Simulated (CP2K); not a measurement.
**A series of single points on Pd**

System: Pd (2 atoms in the cell).
Method: Kohn-Sham DFT of a periodic cell, PBEsol, GTH-PBE with UZH-TZVP basis, no spin polarisation (CP2K 2026.2).

The 6 runs differ only in the geometry, by an even scaling of the cell at fixed fractional positions. The structure derives from a Materials Project entry.

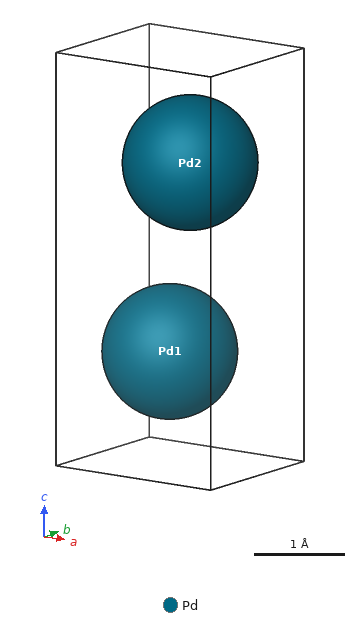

Figure 1. The structure of run 4 (spheres-only view of the cell of the calculation, seen slightly off an axis; atoms are numbered from 1 in the order of the input). An atom can appear more than once, as a periodic image.

## Input of run 4
```
&GLOBAL
  PROJECT pd_eos
  RUN_TYPE ENERGY_FORCE
  PRINT_LEVEL LOW
&END GLOBAL
&FORCE_EVAL
  METHOD QS
  STRESS_TENSOR ANALYTICAL
  &DFT
    BASIS_SET_FILE_NAME BASIS_MOLOPT_UZH
    POTENTIAL_FILE_NAME POTENTIAL_UZH
    WFN_RESTART_FILE_NAME previous-RESTART.kp
    &MGRID
      CUTOFF 500
      REL_CUTOFF 60
      NGRIDS 4
    &END MGRID
    &QS
      METHOD GPW
      EPS_DEFAULT 1.0E-10
    &END QS
    &KPOINTS
      SCHEME MONKHORST-PACK 11 11 6
      GAMMA_CENTERED T
      SYMMETRY T
      SYMMETRY_BACKEND SPGLIB
    &END KPOINTS
    &SCF
      SCF_GUESS RESTART
      EPS_SCF 1.0E-6
      MAX_SCF 100
      ADDED_MOS 16
      CHOLESKY OFF
      EPS_EIGVAL 1.0E-7
      &DIAGONALIZATION ON
        ALGORITHM STANDARD
      &END DIAGONALIZATION
      &MIXING ON
        METHOD BROYDEN_MIXING
        ALPHA 0.4
        BETA 1.5
        NBUFFER 8
      &END MIXING
      &SMEAR ON
        METHOD FERMI_DIRAC
        ELECTRONIC_TEMPERATURE [K] 580.226
      &END SMEAR
    &END SCF
    &XC
      &XC_FUNCTIONAL
        &GGA_X_PBE_SOL
        &END GGA_X_PBE_SOL
        &GGA_C_PBE_SOL
        &END GGA_C_PBE_SOL
      &END XC_FUNCTIONAL
    &END XC
    &PRINT
      &KPOINTS ON
      &END KPOINTS
      &MULLIKEN ON
      &END MULLIKEN
      &MO ON
        ENERGIES T
        OCCUPATION_NUMBERS T
        &EACH
          QS_SCF 0
        &END EACH
        ADD_LAST NUMERIC
      &END MO
    &END PRINT
  &END DFT
  &SUBSYS
    &CELL
      A 2.8021004509 0.0000000000 0.0000000000
      B -1.4010502255 2.4266901745 0.0000000000
      C 0.0000000000 0.0000000000 4.6595488139
      PERIODIC XYZ
    &END CELL
    &COORD
      SCALED
      Pd  0.3333333333 0.6666666667 0.2500000000
      Pd  0.6666666667 0.3333333333 0.7500000000
    &END COORD
    &KIND Pd
      BASIS_SET TZVP-MOLOPT-PBE-GTH-q18
      POTENTIAL GTH-PBE-q18
    &END KIND
    &PRINT
      &ATOMIC_COORDINATES ON
      &END ATOMIC_COORDINATES
      &CELL ON
      &END CELL
    &END PRINT
  &END SUBSYS
  &PRINT
    &FORCES ON
    &END FORCES
    &STRESS_TENSOR ON
    &END STRESS_TENSOR
  &END PRINT
&END FORCE_EVAL
```

Command:
```bash
OMP_NUM_THREADS=1 cp2k.psmp -i pd_eos.inp -o pd_eos.out
```

Lattice vectors (Å) and fractional positions of run 4:
```
   2.802100    0.000000    0.000000
  -1.401050    2.426690    0.000000
   0.000000    0.000000    4.659549
Pd  0.333333  0.666667  0.250000
Pd  0.666667  0.333333  0.750000
```

Run 3 differs from it as follows:
```diff
-      A 2.8021004509 0.0000000000 0.0000000000
-      B -1.4010502255 2.4266901745 0.0000000000
-      C 0.0000000000 0.0000000000 4.6595488139
+      A 2.7649821671 0.0000000000 0.0000000000
+      B -1.3824910836 2.3945447978 0.0000000000
+      C 0.0000000000 0.0000000000 4.5978256680
```

## Results, with one run withheld

```tsv
run	volume per atom (Å³)	free energy per atom, from the lowest run given (meV)	pressure (GPa)
1	14.600	0.43	2.42
2	14.910	0.00	−1.88
3	15.221	?	?
4	15.842	41.65	−11.75
5	16.153	66.89	−14.22
6	16.463	96.57	−16.35
```

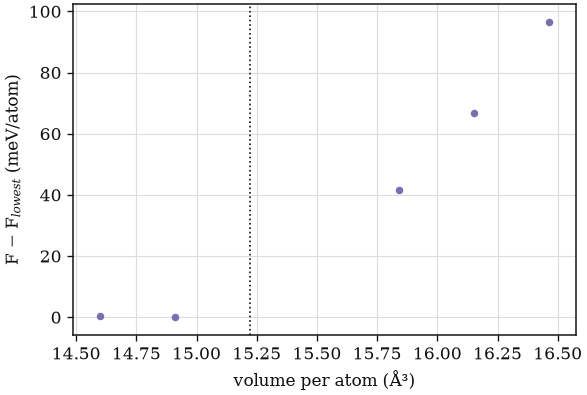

Figure 2. Free energy per atom of the runs given; the dotted line marks run 3.

Fit the runs given and predict run 3.

A cubic polynomial in V^(−2/3) (the Birch–Murnaghan form), fitted to the 5 runs given, misses them by at most 0.02 meV per atom. With x = V^(−2/3) − 0.16041 Å⁻², it reads F = 23.456 − 8389.2 x + 7.0475e+05 x² + 3.4283e+06 x³ (meV per atom). At run 3 it gives 7.39 meV per atom, and the run itself gives 7.37. The slope of the fit gives a pressure −dF/dV of −5.64 GPa there, and the run prints −5.64 GPa. The fit has its minimum at 14.769 Å³ per atom, where V d²F/dV² gives 203 GPa. Cell shape and fractional positions are held, so this is the stiffness under even scaling; the relaxed bulk modulus wasn't computed.

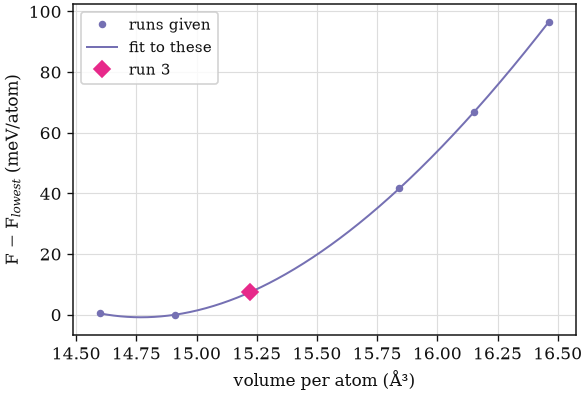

Figure 3. The fit and the withheld run.

## Some lines of the output (run 3)
```
[...]
 CELL| Volume [angstrom^3]:                                            30.441623
 CELL_REF| Volume [angstrom^3]:                                        30.441623
                        Smear method:                                FERMI_DIRAC
  Step     Update method      Time    Convergence         Total energy    Change
  Fermi energy:                                                 0.52085402272601
  Total energy:                                              -253.03452128650713
  Total energy (extrapolated to T->0):                       -253.03366439880870
 MO| E(Fermi):            0.520854 a.u.         14.173159 eV
```

Timing: 6 timed runs behind this (PBEsol single point; inputs of 2 atoms) took 1.7 to 2.1 min of wall time each (median 1.8 min), on one thread of Intel Xeon Platinum 8488C (Sapphire Rapids). The hosts were shared, so the times are rough.
